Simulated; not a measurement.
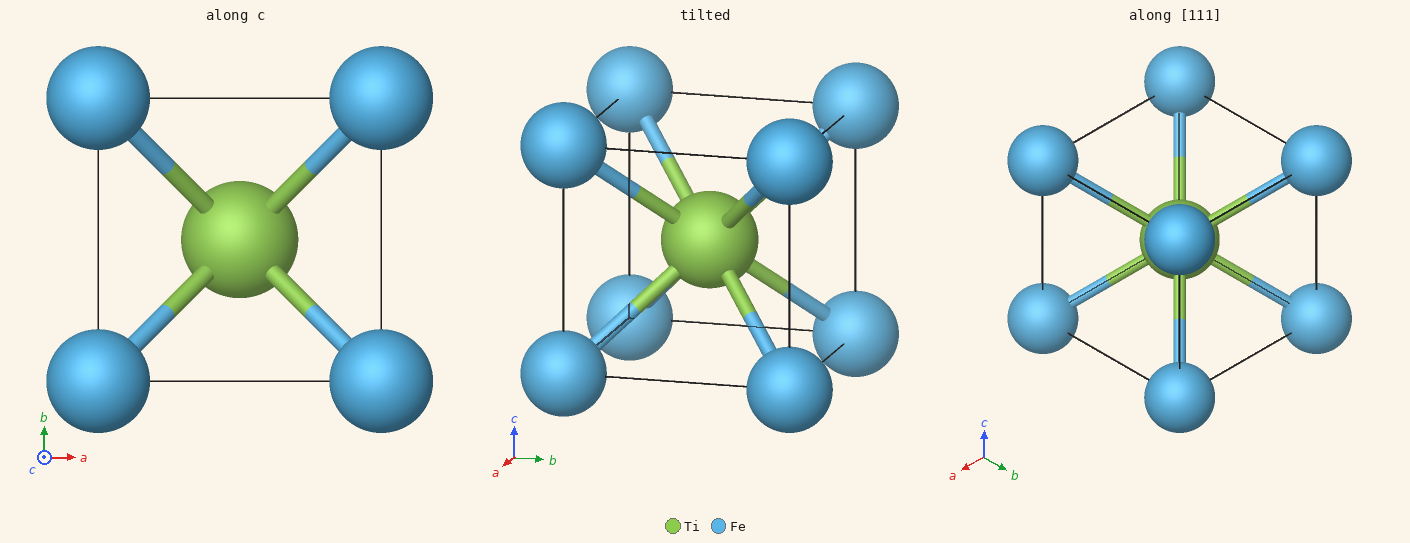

This ball-and-stick model is shown along the c axis, slightly off an axis and along [111]. Thin lines show the conventional unit cell, with boundary atoms drawn in all their periodic places.

What can be read from this drawing?

- The stoichiometry is TiFe.
- It belongs to space group Pm-3m (No. 221) and has a primitive cubic lattice.
- The arrangement is known as caesium chloride (CsCl, B2) type.
- The cell comprises 1 formula unit: 1 Ti, 1 Fe.
- About every Ti there are eight Fe in a cubic arrangement. Around each Fe lie eight Ti in a cubic arrangement. Not all metal-metal contacts are counted.
- The bonds build a three-dimensional framework.

Origin of the cell: a structure as deposited in the Crystallography Open Database. The cell was then strained or its atoms displaced on purpose. An electronic-structure calculation with the program was run on it.

At this level of theory the cell isn't at rest (stretched, at -18 GPa), so its distances can differ from those at equilibrium, the more so the softer the solid.

The run behind this (2 atoms in its input) needed 8.3 s on one thread of Intel Xeon Platinum 8488C (Sapphire Rapids), with a peak memory of 0.44 GiB. The host was shared, so the time is rough. The program was a development build.
